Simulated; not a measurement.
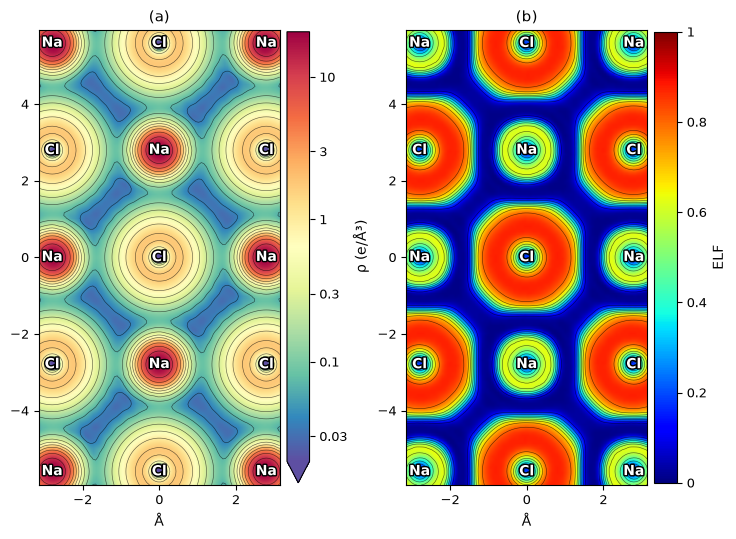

*NaCl. (a) valence pseudo-density; (b) electron localisation function on the (001) plane of the conventional cell.*

Space group Fm-3m; a cell that goes back to a database of computed crystals (as listed there, or changed since), not necessarily the ambient phase.

These are results of an electronic-structure code, Kohn-Sham DFT of a periodic cell, HSE06, built-in PAW, not measurements.

The density is the valence pseudo-density of a PAW calculation; it isn't the true density close to the nuclei.

Input file:

```
crystal:
  lattice:
    - [0.0, 2.7940632177, 2.7940632177]
    - [2.7940632177, 0.0, 2.7940632177]
    - [2.7940632177, 2.7940632177, 0.0]
  atoms:
    - { symbol: Cl, position: [0.5, 0.5, 0.5] }
    - { symbol: Na, position: [0.0, 0.0, 0.0] }
hamiltonian:
  xc: hse06
  pseudopotentials: { kind: paw }
kpoints:
  mp_grid: { grid: [4, 4, 4] }
  band_path:
    path:
      - [[0.0, 0.0, 0.0], [0.5, 0.0, 0.5], [0.5, 0.25, 0.75], [0.375, 0.375, 0.75], [0.0, 0.0, 0.0], [0.5, 0.5, 0.5], [0.625, 0.25, 0.625], [0.5, 0.25, 0.75], [0.5, 0.5, 0.5], [0.375, 0.375, 0.75]]
      - [[0.625, 0.25, 0.625], [0.5, 0.0, 0.5]]
    npoints: 4
scf:
  occupations: { method: fermi_dirac, width: 0.05 }
  n_extra_bands: 6
output:
  forces: true
  stress: true
  eigenvalues: true
  fatbands: false
  write_density: true
  write_potential: true
  elf: true
  volumetric_format: npy
```

Command:

```sh
dft run input.yaml --threads 2 --pin off --max-ram 5632MiB --backend cpu --events-out ev --progress --plain --runs-dir out
```

Below, planes, directions and counts refer to the conventional cell (a = 5.59 Å, b = 5.59 Å, c = 5.59 Å, α = 90.00°, β = 90.00°, γ = 90.00°).

What do the fields say about this system?

Answer.
- The section cuts through Cl and Na sites.
- Na–Cl (2.79 Å): ρ is about 0.14 e/Å³ halfway; the ELF peaks at about 0.90 in the valence shell of Cl, 0.8 Å from its nucleus, and falls to about 0 next to Na; a largely ionic contact.
- Between the atoms the lowest density in this plane is 0.03 e/Å³.
- The features right at Na lie inside the PAW spheres, where the map follows smoothed inner orbitals and isn't to be read closely.

Metal or insulator at this level of theory?

Answer. It is gapped, with a Kohn–Sham gap of 6.6 eV on the k-point mesh, an upper bound to the gap of this method.

Run time: the HSE06 band structure behind this (2 atoms in its input) took 32 s of wall time on 2 threads of Intel Xeon Platinum 8488C (Sapphire Rapids), with a peak memory of 0.6 GiB. The host was shared, so the time is rough. The program was a development build.
